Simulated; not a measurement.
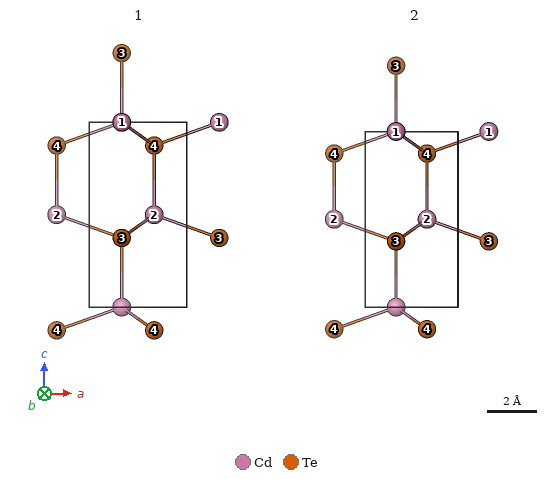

Two geometries of crystalline CdTe (a generated structure, set up in P6_3mc), drawn at one scale. One is the start of a relaxation, the other its converged end. The picture is a ball-and-stick view of the cell of the calculation, seen along the b axis.

These are results of DFT PBE, scalar-relativistic, plane waves, PAW, not measurements. Set-up: plane-wave cutoff 420 eV; k-point mesh 9 × 9 × 4; occupations gaussian; smearing width 0.02 eV; no spin polarisation; cell and atoms relaxed; force threshold 0.01 eV/Å; at most 60 steps.

### Which geometry has the lower energy?

Structure 1 is the relaxed one. Case: S → Te, Zn → Cd on all its sites, cell and atoms relaxed. The atoms keep their places relative to the cell (all moves are under 0.005 Å). Cell: a = b 4.443 → 4.675 Å (+5.2 %), c 7.288 → 7.668 Å (+5.2 %). Volume +16.5 %. Near-neighbour distances that change, for instance: Cd1–Te3 2.729 → 2.871 Å, Cd1–Te4 2.724 → 2.865 Å. The space group stays P6_3mc (No. 186). After 3 accepted moves (4 points after the start) the energy has fallen by 105 meV per atom. Largest force component: 0.024 eV/Å at the start, 0.00021 eV/Å at the end. The pressure goes from 7.62 to −0.01 GPa. At 1 point the geometry stayed and the basis and grid were re-selected for the new cell (energy shift of 0.9 meV per atom at most each time). Cost: 3.3 min on 1 thread of Arm Neoverse N1 (shared host), peak memory 0.48 GiB.
